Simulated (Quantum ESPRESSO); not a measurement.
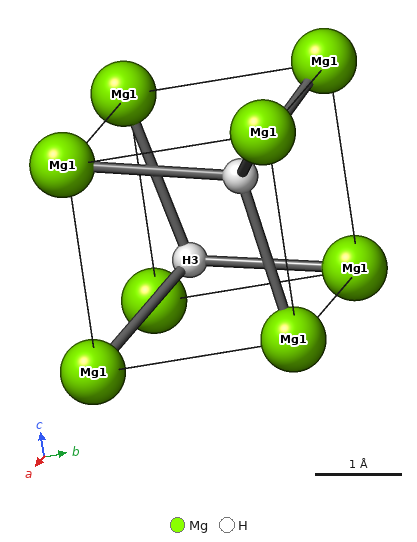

Fig. 1: The structure as given in the input (ball-and-stick view of the cell of the calculation, seen slightly off an axis; atoms are numbered from 1 in the order of the input). An atom can appear more than once, as a periodic image. Near neighbours in the periodic cell (some may lie outside the picture): Mg has 8 H at 1.98 to 2.14 Å; H has 4 Mg at 1.98 to 2.14 Å.

# Geometry relaxation, with input and output: MgH2

System: MgH2 (3 atoms in the cell).
Method: Kohn-Sham DFT of a periodic cell, PW86PBE, JTH 2.0 PBE, no spin polarisation (Quantum ESPRESSO 7.5).

The structure derives from a Materials Project entry.

What the program printed
```
Step          Energy          fmax
LBFGS:    0    -1961.119127        0.271604
LBFGS:    1    -1961.121177        0.253974
LBFGS:    2    -1961.135385        0.035249
LBFGS:    3    -1961.135536        0.015935
converged True
energy -1961.13553635 eV
forces (eV/A)
[[ 0.00614  -0.008455 -0.007828]
 [-0.011978  0.00649  -0.006868]
 [ 0.005838  0.001965  0.014696]]
stress (eV/A^3, Voigt)
[-5.04711e-03 -5.04711e-03 -5.04711e-03 -8.99800e-05  2.38700e-05
 -1.05590e-04]
Fermi level 6.3939 eV
```

Trajectory as extended XYZ (Å, eV, eV/Å), 4 frames, from step=0 to step=3
```
3
Lattice="0.0000 2.3811 2.3811 2.3811 0.0000 2.3811 2.3811 2.3811 0.0000" Properties=species:S:1:pos:R:3:forces:R:3 step=0 energy=-1961.11913
Mg    2.3687    0.0560    2.3699    0.0532  -0.2567   0.0619
H     3.5692    3.5702    3.5800    0.0252  -0.0015  -0.0311
H     1.2053    1.1359    1.1934   -0.0784   0.2582  -0.0308
3
Lattice="0.0000 2.3811 2.3811 2.3811 0.0000 2.3811 2.3811 2.3811 0.0000" Properties=species:S:1:pos:R:3:forces:R:3 step=1 energy=-1961.12118
Mg    2.3695    0.0523    2.3707    0.0498  -0.2425   0.0565
H     3.5696    3.5702    3.5795    0.0218   0.0006  -0.0300
H     1.2042    1.1396    1.1929   -0.0716   0.2420  -0.0265
3
Lattice="0.0000 2.3811 2.3811 2.3811 0.0000 2.3811 2.3811 2.3811 0.0000" Properties=species:S:1:pos:R:3:forces:R:3 step=2 energy=-1961.13539
Mg    2.3810   -0.0039    2.3839    0.0008   0.0216  -0.0152
H     3.5747    3.5703    3.5726   -0.0147   0.0047  -0.0037
H     1.1875    1.1957    1.1868    0.0139  -0.0263   0.0189
3
Lattice="0.0000 2.3811 2.3811 2.3811 0.0000 2.3811 2.3811 2.3811 0.0000" Properties=species:S:1:pos:R:3:forces:R:3 step=3 energy=-1961.13554
Mg    2.3800    0.0015    2.3825    0.0061  -0.0085  -0.0078
H     3.5740    3.5704    3.5732   -0.0120   0.0065  -0.0069
H     1.1892    1.1902    1.1876    0.0058   0.0020   0.0147
```

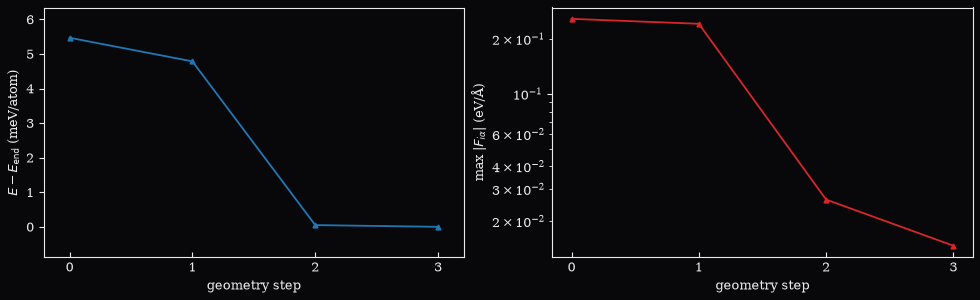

Fig. 2: Progress of the relaxation, step by step (steps are counted from 0).

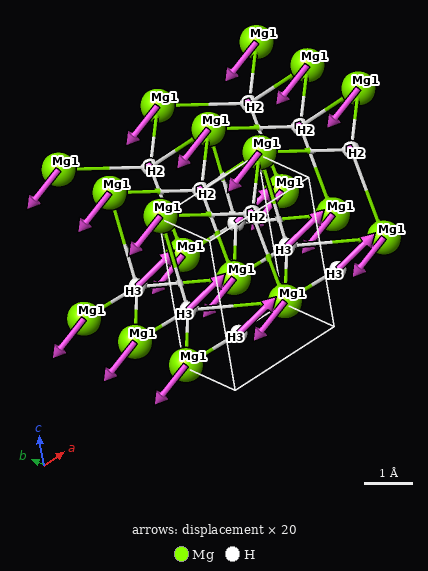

Fig. 3: The starting structure with the displacements as pink arrows, magnified 20 times (ball-and-stick view of the cell of the calculation, repeated 2 × 3 × 1, seen slightly off an axis). The largest moves, 0.057 Å, are those of Mg1 and H3. Largest moves by element: Mg 0.057 Å, H 0.057 Å. The cell doesn't change. Among the contacts that change: Mg1–H3 1.976 → 2.064 Å, Mg1–H2 2.113 → 2.066 Å. Among the angles that change: Mg1–H3–Mg1 114.6° → 109.6°, Mg1–H3–Mg1 104.6° → 109.4°, Mg1–H2–Mg1 112.1° → 109.6°. The space group (tolerance 0.01 Å) goes from P1 (No. 1) to Fm-3m (No. 225). The energy falls by 5.5 meV per atom in 3 geometry steps. Largest force component: 0.26 eV/Å at the start, 0.015 eV/Å at the end. (Atoms are counted from 1 in the order of the input.)

The run was set up as follows.

Input file
```python
import numpy as np
from ase.calculators.espresso import Espresso, EspressoProfile
from ase.io import read

atoms = read('MgH2.xyz')

input_data = {
    'control': {'calculation': 'scf', 'prefix': 'pwscf', 'outdir': './tmp', 'tprnfor': True, 'tstress': True, 'disk_io': 'low'},
    'system': {'ecutwfc': 40.0, 'ecutrho': 240.0, 'nbnd': 12, 'input_dft': 'pw86pbe', 'occupations': 'smearing', 'smearing': 'gaussian', 'degauss': 0.00734986},
    'electrons': {'conv_thr': 6e-10, 'electron_maxstep': 120, 'mixing_beta': 0.5},
}
pseudopotentials = {'H': 'H.GGA_PBE-JTH.UPF', 'Mg': 'Mg.GGA_PBE-JTH.UPF'}
profile = EspressoProfile(command='pw.x', pseudo_dir='pseudo')
dft = Espresso(profile=profile, input_data=input_data, pseudopotentials=pseudopotentials, kpts=(7, 7, 7), koffset=(0, 0, 0))
atoms.calc = dft

from ase.optimize import LBFGS
done = LBFGS(atoms, trajectory='opt.traj').run(fmax=0.02, steps=30)
print('converged', done)
print(f'energy {atoms.get_potential_energy():.8f} eV')
print('forces (eV/A)')
print(np.round(atoms.get_forces(), 6))
print('stress (eV/A^3, Voigt)')
print(np.round(atoms.get_stress(), 8))
print(f'Fermi level {dft.get_fermi_level():.4f} eV')
```

File MgH2.xyz
```
3
Lattice="0.0000000000 2.3810671700 2.3810671700 2.3810671700 0.0000000000 2.3810671700 2.3810671700 2.3810671700 0.0000000000" Properties=species:S:1:pos:R:3 pbc="T T T"
Mg     2.3686915020      0.0559965091      2.3698638442
H      3.5692324265      3.5702123071      3.5799690870
H      1.2052775815      1.1359255238      1.1933685788
```

Launch command:
```bash
OMP_NUM_THREADS=1 python run.py
```

Results in brief

| quantity | value |
| --- | --- |
| outcome | converged |
| space group (tolerance 0.01 Å) | P1 (1) → Fm-3m (225) |
| electrons treated | 12 |
| free energy | −1961.1357 eV |
| Fermi energy | 6.394 eV |
| gap on the k-point mesh | none (metallic) |
| pressure | 0.81 GPa |
| final volume | 27.00 Å³ |
| largest force (length of the vector) at the end | 0.016 eV/Å |
| final cell | a = 3.367 Å, b = 3.367 Å, c = 3.367 Å, α = 60.00°, β = 60.00°, γ = 60.00° |
| hardware | 1 thread of Intel Xeon (Sapphire Rapids), 16 GiB of memory available, shared host |
| wall time | 48 s |
| peak memory | 0.08 GiB |

Remarks

Further notes kept with the run: potentials made for another functional. Points of doubt noted for this run: coarse mesh; potentials made for another functional.
